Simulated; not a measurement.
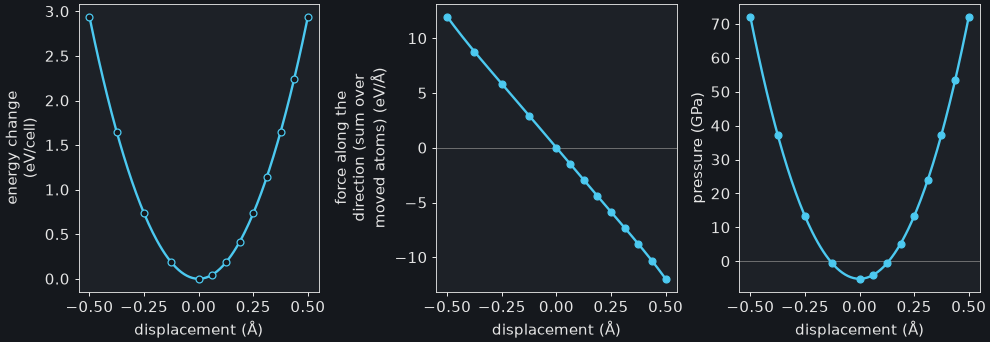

The figure shows the energy change, force along the direction (sum over moved atoms) and pressure against displacement for BN, space group F-43m (No. 216).

Structure:
```xyz
2
Lattice="0.0000 1.8130 1.8130 1.8130 0.0000 1.8130 1.8130 1.8130 0.0000" Properties=species:S:1:pos:R:3 pbc="T T T"
B     0.0000    0.0000    0.0000
N     2.7195    2.7195    2.7195
```

How it was computed, with an electronic-structure code: all atoms of one element of a crystal moved along a line, all else fixed, by plane-wave density functional theory with PAW datasets, free energies less that of the undisturbed cell, pressure positive in compression; scalar-relativistic. Level: r2SCAN, no spin polarisation.

- wave cutoff: 500 eV
- k mesh: 12×12×12
- occupations: Gaussian
- smearing width: 0.05 eV
- k shift: (0, 0, 0) (mesh steps)
- start: as given
- moved element: N
- direction: (0.7071, 0.7071, 0) (Cartesian unit vector)

The points at displacement −0.375, −0.125, 0.25 and 0.5 follow from computed ones by symmetry.

**Does the undistorted structure sit at the bottom of the curve?**

Yes: the energy rises on both sides of the starting structure, which is therefore a minimum along this path.

**What does the force along the direction (sum over moved atoms) do across the range?**

It falls from 12.0 eV/Å at displacement −0.5000 Å to −12.0 eV/Å at 0.5000 Å, and changes sign near 0.00 Å.

Caveats: reference crystal is not relaxed.

Timing: 9 of the runs behind this (r2SCAN single point; inputs of 2 atoms) took 7.2 to 35 s of wall time each (median 29 s), on one thread of AMD EPYC (Zen 3). Launch command: `dft run input.yaml --threads 1 --pin off --max-ram 2560MiB --backend cpu --events-out ev --progress --plain --runs-dir out`. The hosts were shared, and the program was a development build.
